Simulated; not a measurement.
Input of the run:

```
crystal:
  lattice:
    - [4.4425954589, 0.0, 0.0]
    - [-2.2212977294, 3.8474005261, 0.0]
    - [0.0, 0.0, 7.2794904262]
  atoms:
    - { symbol: Yb, position: [0.0, 0.0, 3.64e-08] }
    - { symbol: Mn, position: [0.3333333333, 0.6666666667, 0.6166670256], spin: 4.13 }
    - { symbol: Mn, position: [0.6666666667, 0.3333333333, 0.3833329685], spin: -4.13 }
    - { symbol: Sb, position: [0.3333333333, 0.6666666667, 0.2522586293] }
    - { symbol: Sb, position: [0.6666666667, 0.3333333333, 0.7477413401] }
basis:
  ecutwfc: 420
  ecutrho_ratio: 4
kpoints:
  mp_grid: { grid: [8, 8, 4] }
  band_path:
    path:
      - [[0.0, 0.0, 0.0], [0.5, 0.0, 0.0], [0.33333333, 0.33333333, 0.0], [0.0, 0.0, 0.0], [0.0, 0.0, 0.5], [0.5, 0.0, 0.5], [0.33333333, 0.33333333, 0.5], [0.0, 0.0, 0.5]]
      - [[0.5, 0.0, 0.5], [0.5, 0.0, 0.0]]
      - [[0.33333333, 0.33333333, 0.5], [0.33333333, 0.33333333, 0.0]]
    npoints: 14
hamiltonian:
  xc: pbe
scf:
  occupations: { method: gaussian, width: 0.05 }
  lower_state_search: "off"
  n_extra_bands: 29
output:
  forces: true
  stress: true
  eigenvalues: true
  populations: true
  hubbard: { sites: [{ species: Yb, l: f }] }
  dos: { projected: true, de: 0.02, nscf_kmesh: { grid: [12, 12, 6] } }
  bader: true
  write_density: true
  write_potential: true
  elf: true
  volumetric_format: npy
magnetization:
  spin_polarized: true
checkpoint:
  read: start.run
  write: ck
  compress: false
  write_wavefunctions: false
  write_every: 100000
```

Run as:
```bash
dft run input.yaml --threads 4 --pin off --max-ram 7168MiB --backend cpu --events-out ev --progress --plain --runs-dir out
```

What does the calculation give for the electronic structure? The path is Γ–M–K–Γ–A–L–H–A|L–M|H–K.

A metal: bands cross the Fermi level along this path. At Γ the nearest levels lie 0.18 eV below and 0.16 eV above the Fermi level. 5 bands within 1.5 eV of the Fermi level are narrower than 0.3 eV along the path; they lie between −0.3 and −0.2 eV and signal localised states.

Spin-orbit coupling is left out, which matters for Yb.

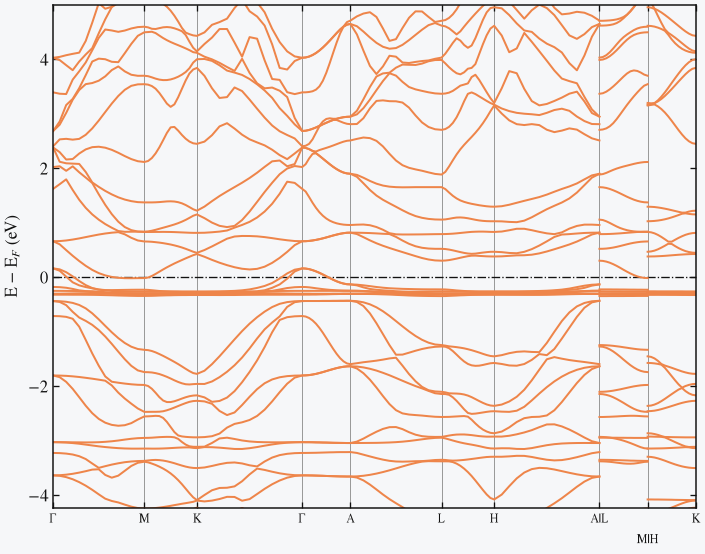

Band structure. Energies are counted from the Fermi level.

Time and hardware: the calculation behind this (5 atoms in its input, 3 SCF iterations) needed 2.2 min on 4 threads of Arm Neoverse V1, with a peak memory of 1.5 GiB. The host was shared with other jobs. The program was a development build.
